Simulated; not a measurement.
The calculation's input:

```
crystal:
  lattice:
    - [2.7089383335, -2.7094791433, 0.0]
    - [2.7089383335, 2.7094791433, 0.0]
    - [0.0, 0.0, 9.5093375245]
  atoms:
    - { symbol: Sn, position: [-1.51331e-05, 1.51331e-05, 0.000677247] }
    - { symbol: Sn, position: [1.51331e-05, -1.51331e-05, 0.500677247] }
    - { symbol: Sn, position: [0.5000222341, 0.4999777659, 0.2563304339] }
    - { symbol: Sn, position: [0.4999777659, 0.5000222341, 0.7563304339] }
    - { symbol: O, position: [1.0000806525, 0.4998861388, 0.3784961596] }
    - { symbol: O, position: [-8.06525e-05, 0.5001138612, 0.8784961596] }
    - { symbol: O, position: [0.5001138612, -8.06525e-05, 0.3784961596] }
    - { symbol: O, position: [0.4998861388, 1.0000806525, 0.8784961596] }
basis:
  ecutwfc: 420
kpoints:
  mp_grid: { grid: [10, 10, 4] }
hamiltonian:
  xc: pbe
  dispersion: d3bj
scf:
  occupations: { method: gaussian, width: 0.1 }
output:
  forces: true
  stress: true
  eigenvalues: true
  write_density: true
  write_potential: true
  elf: true
  volumetric_format: npy
relax:
  adjacent_minimum: "off"
  f_tol: 0.005
  max_steps: 80
  cell: { stress_tol: 0.05 }
```

Command:

```sh
dft run input.yaml --threads 1 --pin off --max-ram 3072MiB --backend cpu --events-out ev --progress --plain --runs-dir out
```

The fields are those of the relaxed geometry.

Space group P4/nmm.

Method: DFT PBE+D3(BJ), scalar-relativistic, plane waves, PAW.

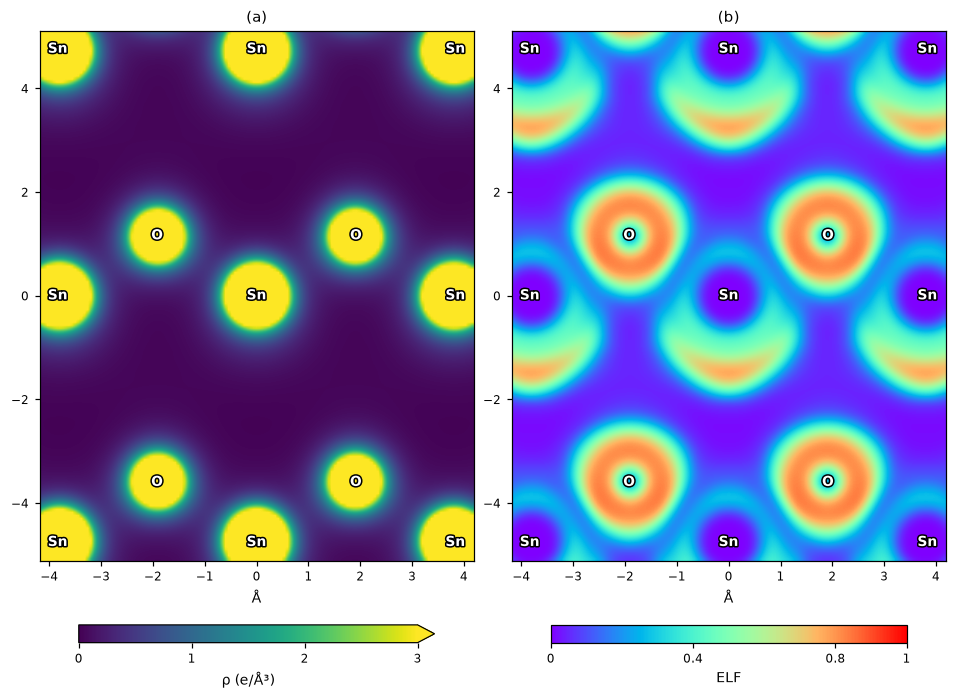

SnO. (a) valence charge density (pseudo); (b) electron localisation function on the (010) plane of the calculation cell.

The density is the valence pseudo-density of a PAW calculation; it isn't the true density close to the nuclei.

### Describe what can be read from this map.

The plane passes through Sn and O nuclei.
Sn–O (2.24 Å): ρ is about 0.46 e/Å³ halfway; the ELF peaks at about 0.85 in the valence shell of O, 0.6 Å from its nucleus, and is about 0.20 at the midpoint: no localised pair shows between them.
Between the atoms the lowest density in this plane is 0.02 e/Å³.

### Does the calculation make it a metal, or give it a gap?

It has no gap at the Fermi level at this level of theory.

Time and hardware: a run of the PBE+D3(BJ) cell relaxation behind this (8 atoms in its input) took 4.7 min (wall time) on one thread of AMD EPYC 7R43 (Zen 3), with a peak memory of 0.73 GiB. The host was shared, and the program was a development build.
